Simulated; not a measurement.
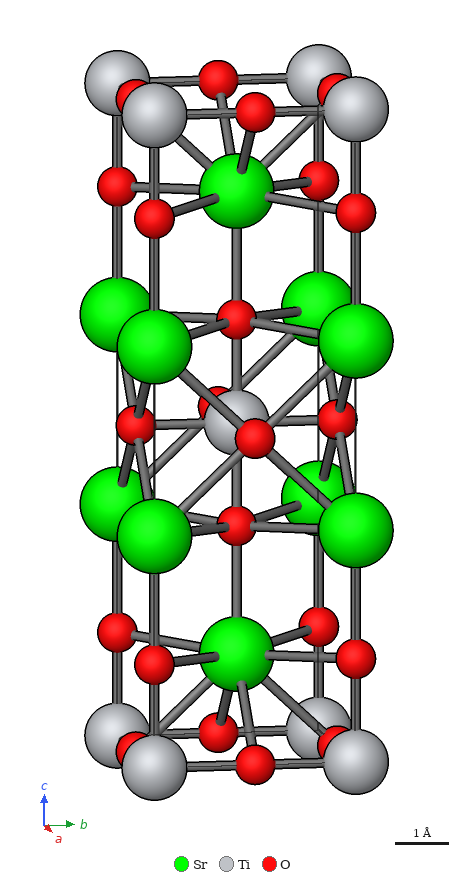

Structure drawing (ball-and-stick), viewed slightly off an axis. The conventional unit cell is outlined; an atom on or near a face, edge or corner is repeated at each equivalent position.

Pairs joined by sticks: O–Sr up to 3.26 Å, O–Ti up to 2.50 Å (cut-off distances).

Read off the composition.

Answer. Sr2TiO4. The cell holds 4 Sr, 2 Ti, 8 O, counting shared atoms by their share.

What are the crystal system and the lattice centring?

Answer. Body-centred tetragonal.

Which prototype does it follow?

Answer. K₂NiF₄ type.

What lies around Sr?

Answer. Each Sr has nine O at about 2.5 to 2.8 Å.

What is Ti bonded to?

Answer. Six O in an octahedral arrangement at about 2.0 Å.

Its origin is a structure listed in the Materials Project. A relaxation with the program, DFT PBE, scalar-relativistic, plane waves, PAW gave the geometry drawn.

Time and hardware: the PBE cell relaxation behind this (7 atoms in its input) needed 96 s of wall time on one thread of Intel Xeon 6975P-C (Granite Rapids). The host was shared, and the program was a development build.
